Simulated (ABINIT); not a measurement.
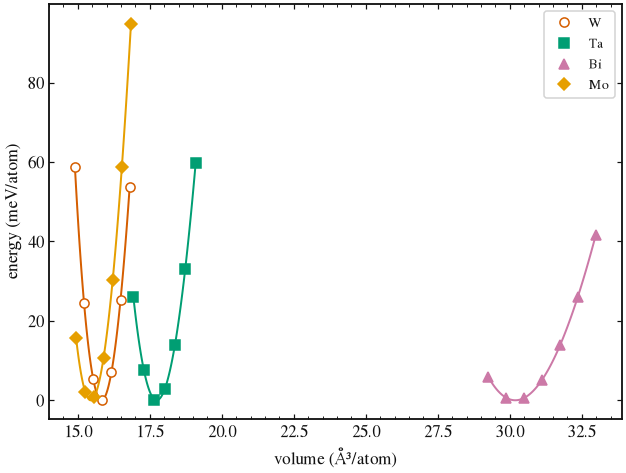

The figure shows the energy against volume, with one curve for each element, for Bi, Mo, Ta and W (all in space group Im-3m (No. 229)).

Computed with ABINIT 10.8.3: plane-wave DFT, no spin polarisation; energies at scaled volumes of the given cell, shape and fractions fixed, counted from the fit's minimum, third-order Birch-Murnaghan fit. Level: WC.

- occupations: Fermi–Dirac
- smearing width: 0.05 eV
- potentials: JTH PAW PBE v2.0

Settings that differ: W: wave cutoff 408 eV, k mesh 12×12×12; Ta: wave cutoff 408 eV, k mesh 11×11×11; Bi: wave cutoff 599 eV, k mesh 9×9×9; Mo: wave cutoff 408 eV, k mesh 12×12×12.

Order the curves by fitted equilibrium volume, smallest first.

Answer. Mo 15.447, W 15.822, Ta 17.737, Bi 30.188 Å³/atom.

Order the curves by fitted bulk modulus, smallest first.

Answer. Bi 61.0, Ta 209.2, Mo 282.4, W 315.5 GPa.

Caveats: pressures at fixed basis lie under the slope of the energies; spin-orbit coupling left out, heavy elements (Bi); the cutoff is too low for a sound stress, which is left out (W, Ta).

Run times: 4 timed runs behind this (WC equation of state) took 34 to 78 s of wall time each, on one thread of AMD EPYC 7R43 (Zen 3) or Arm Neoverse V1. Launch command: `abinit run.abi > log 2>&1`. The hosts were shared with other jobs, which can slow a run.
